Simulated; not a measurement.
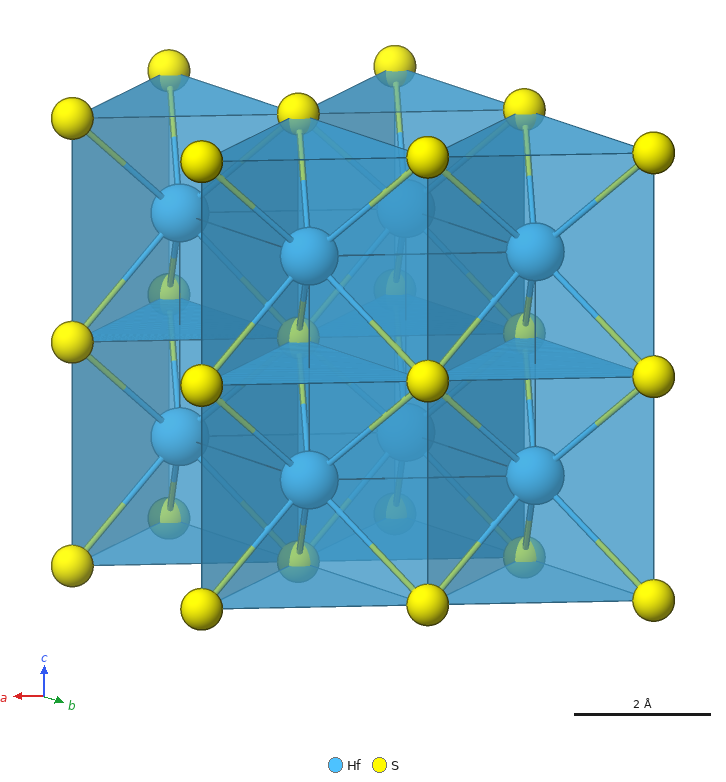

**Figure 1.** The input geometry (polyhedral view of the cell of the calculation, seen at an oblique angle; polyhedra are completed across the faces of the cell).

Single-point calculation, with input and output: HfS

- system: HfS (P-6m2, 2 atoms in the cell)
- method: DFT PBEsol, scalar-relativistic, plane waves, PAW, no spin polarisation

The structure derives from a Materials Project entry. It belongs to a series of runs on one base structure; here: states by energy: transport at constant relaxation time.

**Input file**
```yaml
crystal:
  lattice:
    - [3.3586082948, 0.0, 0.0]
    - [-1.6793041474, 2.9086401046, 0.0]
    - [0.0, 0.0, 3.4073632299]
  atoms:
    - { symbol: Hf, position: [0.0, 0.0, 0.0] }
    - { symbol: S, position: [0.6666666667, 0.3333333333, 0.5] }
basis:
  ecutwfc: 420
kpoints:
  mp_grid: { grid: [12, 12, 12] }
hamiltonian:
  xc: pbesol
scf:
  occupations: { method: fermi_dirac, width: 0.15 }
output:
  eigenvalues: true
  states_by_energy: {}
checkpoint:
  read: start.run
  write: ck
  compress: false
  write_wavefunctions: false
  write_every: 100000
```

Command:
```bash
dft run input.yaml --threads 1 --pin off --max-ram 3072MiB --backend cpu --events-out ev --progress --plain --runs-dir out
```

**Log**
```
Warning: checkpoint.read: basis.xc_grid differs: saved 2, current 1 (points along each axis for each point of the dense box; where the key is left out runs that use forces, runs that use the stress, dielectric runs by a finite field, finite-displacement phonons, runs of phonons.displacement_patterns under a GGA or a meta-GGA, phonons by method: dfpt, dielectric runs by the response, runs on support functions, runs on PAW files under a meta-GGA or a hybrid on one, runs at kind: all_electron or under a hybrid on a GGA, runs under a text's formulas of a gradient, and runs on PAW files that evaluate rPW86 or Becke's exchange or LYP's correlation can take a finer level, which can go by the root key accuracy; a number is taken as typed: the saved number, typed, holds this deck to the state's level, where the deck is accepted there); the SCF iterates at this deck's level from the saved density; a trajectory continued from that state goes on on another energy surface; basis.xc_grid: 2, typed and accepted, keeps it on the saved one
Engine: dft, x86_64-unknown-linux-gnu
Pseudopotentials: kind: paw
Pseudopotential: Hf, paw, valence charge 26, recommended cutoff 420 eV (normal), Hf.paw
Pseudopotential: S, paw, valence charge 6, recommended cutoff 420 eV (normal), S.paw
Functional definition: PBEsol
  exchange = pbesol_x
  correlation = pbesol_c
Crystal: 2 atoms, lattice volume = 33.286 Å³
Basis set: ecut = 420 eV, 635 PW (Γ)
Bands: 20, of which v1, the nominal top of the filled ones, is band 16 counted from 1 (15 counted from 0)
Symmetry: 12 space group operations
Space group: P-6m2 (ITA 187), of the structure as read, at distance tolerance 3.2e-5 Å
k-points: 133 of 1728 (time reversal used)
Non-local potential: Hf, projectors of the file, l = 0: 3, l = 1: 2, l = 2: 2, l = 3: 3
Non-local potential: S, projectors of the file, l = 0: 2, l = 1: 2, l = 2: 2
PAW form: soft (Blöchl's): semilocal exchange-correlation on the pseudo side does not see the compensation charge
PAW frozen core: Hf, regenerated for the run's functional, and the local potential with it (the file was generated under x = pbe(κ = 0.804, μ = 0.2195149727645171), c = pbe(β = 0.06672455060314922))
PAW frozen core: S, regenerated for the run's functional, and the local potential with it (the file was generated under x = pbe(κ = 0.804, μ = 0.2195149727645171), c = pbe(β = 0.06672455060314922))
PAW one-centre angular grid: Hf, 590 points (default); XC on 64 Gauss nodes
PAW one-centre angular grid: S, 110 points (default); XC on 64 Gauss nodes
Initial density: read from a saved state, or passed on in memory by an earlier SCF of this step, an earlier step, the calling program or the single point that the run made first
Initial wavefunctions: pseudopotential atomic-orbital guess
Functional: x = pbesol(κ = 0.804, μ = 0.12345679012345678), c = pbesol(β = 0.046)
iter 1 solved again at ethr=1.66e-8 eV; its pass at ethr=3.10e-3 eV (dr2=5.30e-6 eV) is discarded
SCF iter   1: F=—  HF=-16486.228221 eV  |F-HF|=—  |Δ(HF+E_count)|=         —  Δρ=8.05e-7  dr2=5.76e-11  ethr=1.66e-8  ⟨swp⟩=3.1  Hψ=19721  notcnv=0
eigensolver tolerance schedule: the retry pair's looser diagonalisation over-reported the residual by 92040.87 of it (diagonalisation noise at 0.97 of the residual, at the tolerance the schedule requests for it); recorded, not acted on — ethr = c·dr2/N_el stays at c = 1.0e-1
preconditioner: auto → none  [metal: Δε(μ)=0.011 eV  Ē_g=17.306 eV  σ=0.150 eV  W_gap=0.02  n_scr=8 (ndim 8)  ℏωp=35.3 eV  f_vac=0.000  D(μ)=0.23/eV (n_scr^D=0)]
SCF iter   2: F=-16486.228221 eV  HF=-16486.228221 eV  |F-HF|=7.28e-12  |Δ(HF+E_count)|=   3.16e-9  Δρ=3.90e-7  dr2=2.07e-11  ethr=1.00e-12  ⟨swp⟩=5.5  Hψ=10343  notcnv=0
SCF 1 converged in 2 iterations: F = -16486.228221 eV  dr2 = 2.07e-11
  greatest PAW one-centre occupation: 0.998 electrons in one spin orbital (limit 2), on the Hf atom at site 0 (counted from 0), in its partial waves of l = 3
NSCF: frozen V_eff on 8 k-points
SCF converged after 2 iterations
Free energy (F): -16486.228221 eV
Harris-Foulkes:  -16486.228221 eV  (|F-HF|=7.28e-12)
Internal energy: -16486.207911 eV  (E = F + TS)
E sigma→0 (E₀):  -16486.218066 eV
Entropy (-TS):   -0.020310 eV (-10.155 meV/atom)
Fermi energy:    18.893812 eV
--- Per-component energies (eV) ---
  E_band       = 52.739830
  E_kinetic    = 535.717895
  E_local      = -5615.178806  (includes V_loc(G=0)·N_el)
  E_nonlocal   = -1210.732861
  E_hartree    = 2641.612745
  E_xc         = -396.206767
  E_vxc        = -356.725939  (∫ρ·V_xc dr)
  E_paw        = -7390.826443  (= ΣΔE_a)
  E_vpaw       = 1416.433966  (= ΣTr[D̂ρ^β])
  E_aug_tail   = 0.000000  (compensation charges beyond the density's cutoff)
  E_ewald      = -5051.906714
  E_core_change = 1.313041  (= ΣΔE_core)
  E_smearing   = -0.020310  (= −TS)
  E_closure    = 0.000000  (closes the sum)
  Σ components = -16486.228221   (vs F -16486.228221, Δ=0.00e0)
--- Band table (eV; the first three rows and the last of 133) ---
  k-point 0: bands = ["-43.5291", "-12.3076", "-12.0419", "-12.0419", "2.5132", "6.4914", "6.4934", "6.4934", "6.4949", "6.4949", "6.5320", "6.5787", "14.9142", "14.9142", "15.1685", "15.7134", "20.6513", "21.5519", "21.5519", "21.9800"]
  k-point 1: bands = ["-43.5285", "-12.3294", "-12.0401", "-12.0401", "2.6032", "6.4895", "6.4919", "6.4919", "6.4967", "6.4967", "6.5318", "6.5787", "14.2619", "14.9507", "14.9507", "16.5323", "20.7634", "20.7634", "20.8630", "22.6861"]
  k-point 2: bands = ["-43.5269", "-12.3881", "-12.0354", "-12.0354", "2.8597", "6.4849", "6.4886", "6.4886", "6.5010", "6.5010", "6.5311", "6.5787", "13.0879", "15.0498", "15.0498", "17.5343", "19.9288", "19.9288", "21.3985", "23.0148"]
  k-point 132: bands = ["-43.4982", "-12.4915", "-12.3083", "-12.2687", "4.4051", "6.4979", "6.4996", "6.5050", "6.5055", "6.5318", "6.5624", "6.5943", "11.5244", "12.3269", "13.8214", "18.6115", "21.4641", "22.9603", "23.2574", "24.7758"]
```

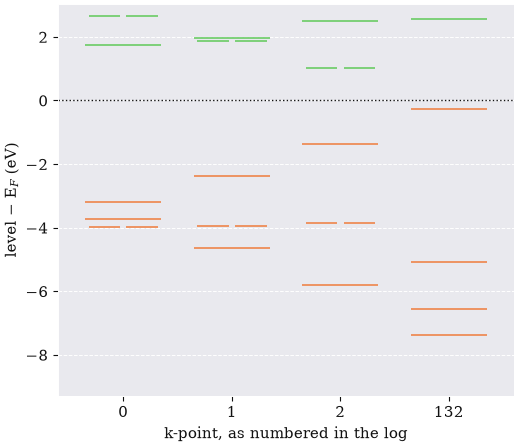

**Figure 2.** Kohn–Sham levels near the Fermi level (dotted) at the few k-points that the log prints; levels within 0.02 eV of each other stand side by side. The system is metallic on the full mesh.

**Key numbers**

```tsv
quantity	value
outcome	converged
space group (tolerance 0.01 Å)	P-6m2 (187)
electrons treated	32
free energy	−16486.2282 eV
Fermi energy	18.894 eV
gap on the k-point mesh	none (metallic)
hardware	1 thread of Intel Xeon @ 2.50GHz (Skylake/Cascade Lake), 32 GiB of memory available, shared host
wall time	10 min
peak memory	1.1 GiB
```

Results for this metal are sensitive to the k-point mesh. Spin–orbit coupling is left out, which matters for Hf.
